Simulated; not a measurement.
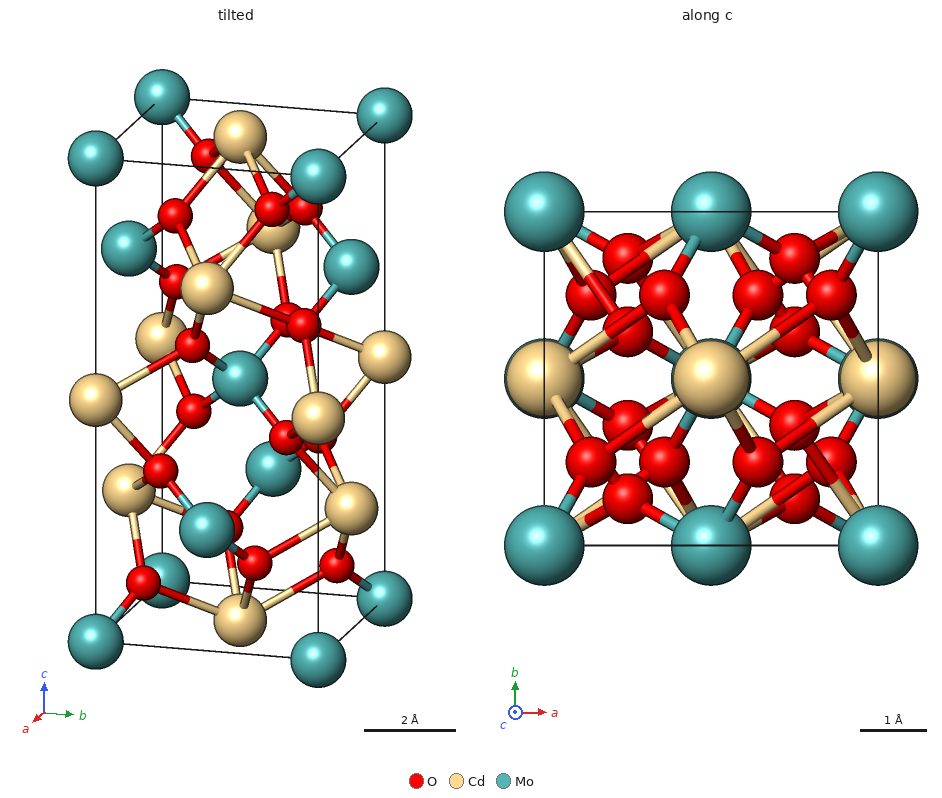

An orthographic ball-and-stick view of the structure, slightly off an axis and along the c axis. Thin lines show the conventional unit cell, with boundary atoms drawn in all their periodic places. Cell: a = 5.13 Å, b = 5.13 Å, c = 11.11 Å, α = 90.00°, β = 90.00°, γ = 90.00°.

The structure is a structure as deposited in the Crystallography Open Database, scaled to 97.9 % of the listed volume; no relaxation was done. The program was used for an electronic-structure calculation on it.

Characterise what is shown.

The solid is CdMoO$_{4}$. The lattice is body-centred tetragonal and the space group I4_1/a (No. 88). Counting shared atoms by their share gives 4 Cd, 4 Mo, 16 O, or 24 atoms. The coordination shell of O holds two Cd and one Mo (about 2.3 to 2.5 Å to Cd, 1.8 Å to Mo). The coordination shell of Cd holds eight O at about 2.3 to 2.5 Å. Mo is linked to four O in a tetrahedral arrangement at about 1.8 Å. The bonds build a three-dimensional framework.

Method used: DFT, PAW plane waves, r2SCAN. It ran with a plane-wave cutoff of 500 eV, k-points about 0.22 Å⁻¹ apart, Fermi-Dirac smearing of 0.039 eV, no spin polarisation.

How large a gap does the method give, if there is one?

A semiconductor at this level, with a gap of 2.66 eV on the k-mesh.

What net charge does each kind of atom have (Bader)?

Cd +1.47 e; Mo +2.72 e; O -1.05 e.

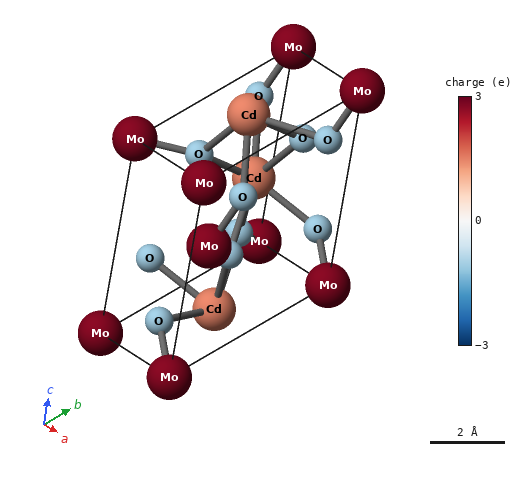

The atoms coloured by those charges. The run's cell of 12 atoms is drawn, so axes and origin can differ from the first picture.

Do the forces and the stress vanish for this geometry?

No. The largest force is 1.66 eV/Å, on O. The pressure is -2.6 GPa, so the cell would contract. The stress isn't hydrostatic: its largest component is 6.1 GPa in size.

The run behind this (12 atoms in its input) took 3 min of wall time on one thread (processor not recorded). The program was a development build.
